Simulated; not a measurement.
SrCd₁₅Te₁₆ (cell with a defect)

```
Sr Cd Te
1.0
    -6.61926    6.61926    6.61926
     6.61926   -6.61926    6.61926
     6.61926    6.61926   -6.61926
Sr Cd Te
1 15 16
Direct
  0.00000 0.25000 0.75000
  0.00000 0.50395 0.49566
  0.00000 0.75000 0.25000
  0.25395 0.99566 0.75000
  0.00000 0.99566 0.00395
  0.25395 0.25000 0.49566
  0.25434 0.50434 0.25829
  0.50000 0.75000 0.75000
  0.25434 0.75829 0.00434
  0.49171 0.99605 0.49605
  0.50000 0.25000 0.25000
  0.74566 0.50395 0.75000
  0.50829 0.50434 0.00434
  0.74605 0.74171 0.49605
  0.74605 0.99605 0.24171
  0.74566 0.25000 0.00395
  0.27487 0.52487 0.02487
  0.25093 0.74687 0.75000
  0.24594 0.99907 0.49907
  0.49687 0.25000 0.00093
  0.25093 0.25000 0.24687
  0.49687 0.50093 0.75000
  0.50313 0.75313 0.50406
  0.74907 0.99907 0.99594
  0.50313 0.00406 0.25313
  0.72513 0.25000 0.75000
  0.74907 0.49594 0.49907
  0.00000 0.74687 0.00093
  0.75406 0.75313 0.25313
  0.00000 0.97513 0.75000
  0.00000 0.25000 0.47513
  0.00000 0.50093 0.24687
```

Theory: DFT PBE, scalar-relativistic, plane waves, PAW.

Core electrons are frozen (PAW), and the valence fields are smoothed inside the atomic spheres.

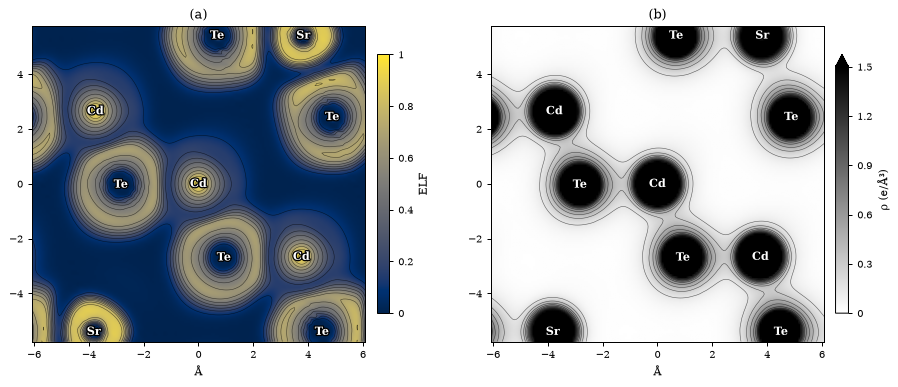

Figure 1. (a) ELF; (b) valence pseudo-density on the (001) plane of the calculation cell.

### Read the bonding off the picture.

Atoms in the plane: Sr, Cd and Te.
Cd–Te (2.84 Å): ρ is about 0.33 e/Å³ halfway; the ELF peaks at about 0.65 in the valence shell of Te, 1.2 Å from its nucleus, and is about 0.50 at the midpoint.
Sr–Te (3.15 Å): ρ at the midpoint is about 0.22 e/Å³, with its minimum of 0.19 e/Å³ about 1.4 Å from Sr; the ELF peaks at about 0.80 in the valence shell of Te, 1.3 Å from its nucleus, and drops to about 0.15 between the two atoms.
Between the atoms the lowest density in this plane is 0.005 e/Å³.
The features right at Sr and Cd lie inside the PAW spheres, where the map follows smoothed inner orbitals and isn't to be read closely.

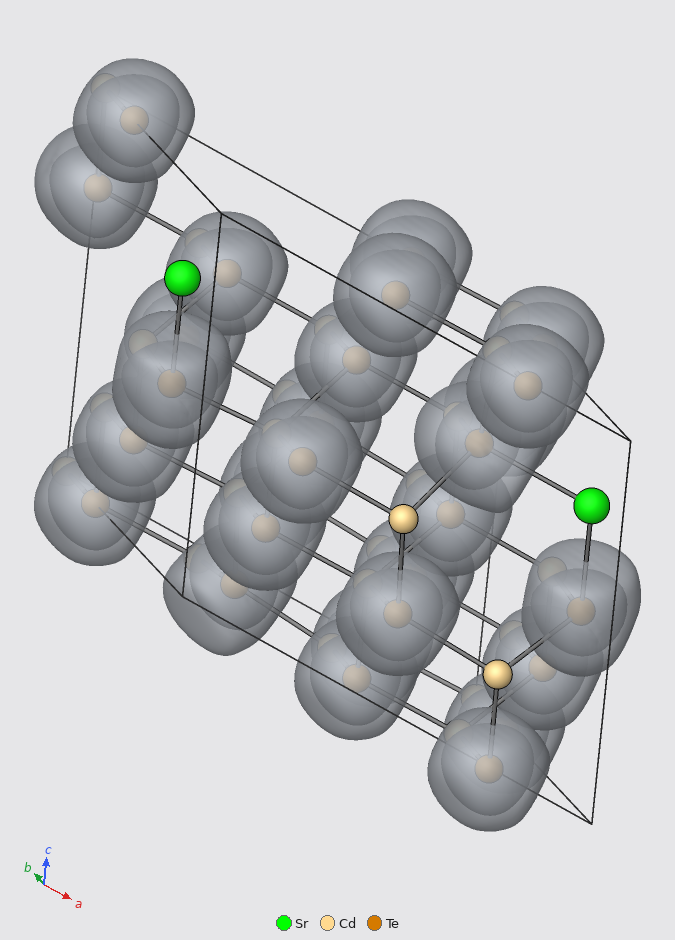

Figure 2. Isosurface of the ELF at 0.6 (grey), seen slightly off an axis. Only the valence region is drawn (cores and ρ < 0.01 e/Å³ removed). Sticks mark near contacts.

### Identify the bonds, lone pairs and shells in this picture.

The ELF exceeds this value in 16 regions wrapped around Te (the valence shell of each), counted in one cell of 32 atoms. Regions shared between cells count once.

### Metal or insulator at this level of theory?

It is gapped, with a Kohn–Sham gap of 2.2 eV on the k-point mesh, an upper bound to the gap of this method.

Time and hardware: the PBE relaxation behind this (32 atoms in its input) took 4.1 min of wall time on 4 threads of Intel Xeon at 2.5 GHz (Skylake/Cascade Lake), with a peak memory of 3.8 GiB. Command: `dft run input.yaml --threads 4 --pin off --max-ram 10240MiB --backend cpu --events-out ev --progress --plain --runs-dir out`. The host was shared, and the program was a development build.
